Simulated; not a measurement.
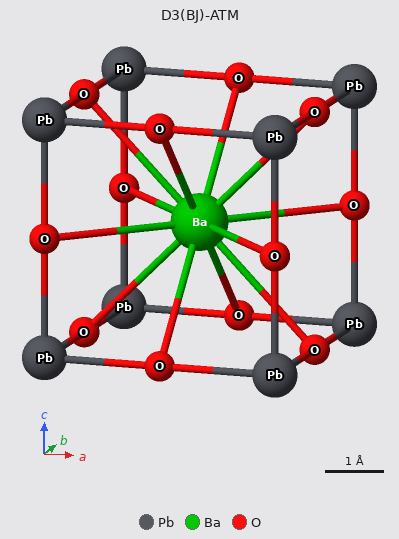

Crystalline BaPbO3 (set up in Pm-3m), relaxed (cell and atoms) with several dispersion corrections. The picture shows the result with D3(BJ)-ATM. Style: ball-and-stick. Shown: the cell of the calculation, slightly off an axis.

Computed with an electronic-structure code: PBEsol, built-in PAW. Set-up: plane-wave cutoff 420 eV; k-point mesh 6 × 6 × 6; occupations fermi-dirac; smearing width 0.05 eV; no spin polarisation; cell and atoms relaxed; force threshold 0.01 eV/Å.

```
dispersion correction  volume (Å³/atom)  a (Å)
               D3(BJ)                 ?      ?
           D3(BJ)-ATM            15.397  4.254
                 none            15.698  4.282
                   D4            15.511  4.265
```

Question: Fill in the missing row.

Answer: With D3(BJ) the volume is the smallest of the series, below D3(BJ)-ATM (15.397). The calculation gives 15.359 Å³/atom (a = 4.251 Å). In order of volume: D3(BJ) < D3(BJ)-ATM < D4 < none; the spread is 2.2 %.

Whether another phase lies lower wasn't checked.

Run times: 4 timed runs behind this (inputs of 5 atoms) took 4.2 to 5.2 s of wall time each, on 2 threads of AMD EPYC 9R45 (Zen 5). For example: PBEsol cell relaxation, 4.2 s; PBEsol+D4 cell relaxation, 5.2 s. This isn't a like-for-like benchmark. The hosts were shared, so the times are rough. The program was a development build.
